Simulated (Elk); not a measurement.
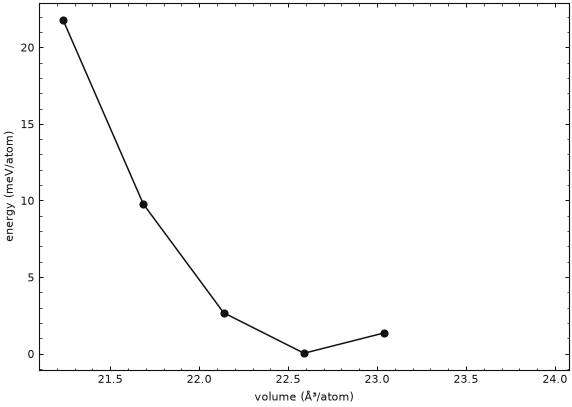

The plot gives the computed energy against volume for GaAs, space group F-43m (No. 216).

Cell as given: a = 3.998 Å, b = 3.998 Å, c = 3.998 Å, α = 60.00°, β = 60.00°, γ = 60.00°; 2 atoms.

How it was computed, with Elk 11.2.3 (patched build): all-electron LAPW DFT, no spin polarisation; energies at scaled volumes of the given cell, shape and fractions fixed, counted from the fit's minimum, third-order Birch-Murnaghan fit. Level: PBEsol.

- k mesh: 8×8×8
- occupations: Fermi–Dirac
- smearing width: 0.05 eV
- potentials: APW+lo converged
- program settings: rgkmax 10

The points at volume 23.49 Å³/atom and 23.95 Å³/atom are left out of the plot. What values does the calculation give there?

| volume (Å³/atom) | energy (meV/atom) |
| --- | --- |
| 23.49 | 6.19 |
| 23.95 | 14.12 |

The PBEsol equation of state behind this (2 atoms in its input) took 9.2 min of wall time on 4 threads of Arm Neoverse V2. Launch command: `OMP_NUM_THREADS=4 elk`. The host was shared with other jobs, which can slow a run.
